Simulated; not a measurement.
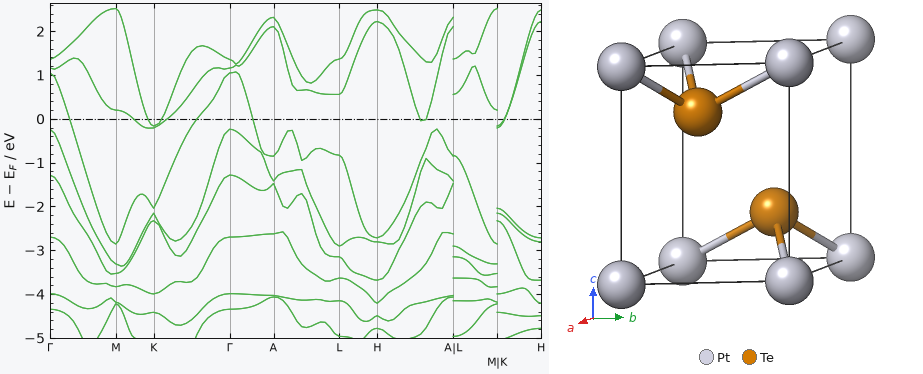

Describe the figure.

Band structure of CdI2-type PtTe$_{2}$, space group P-3m1 (No. 164), 3 atoms in the cell (a = 4.010 Å, c = 5.201 Å (hexagonal axes)), beside the structure. Computed with an electronic-structure code: PBE, built-in PAW, spin-orbit coupling, no magnetisation, 6×6×4 k mesh, 420 eV cutoff, Fermi-Dirac smearing of 0.05 eV. Energies are counted from the Fermi level.

A metal: bands cross the Fermi level along this path. At Γ the nearest levels lie 0.24 eV below and 1.05 eV above the Fermi level.

Forces of over 1 eV/Å show positions far from the minimum, so gaps and moduli don't describe the material at rest. The k mesh is thin for a metal, so its Fermi level is uncertain. The cell is at 9 GPa in this functional. Bands are joined in order of energy, so crossings between the computed points show as kinks or gaps.

Timing: the PBE band structure with spin-orbit coupling behind this (3 atoms in its input) took 50 s of wall time on 2 threads of Intel Xeon Platinum 8375C (Ice Lake), with a peak memory of 0.82 GiB. The host was shared with other jobs. The program was a development build.
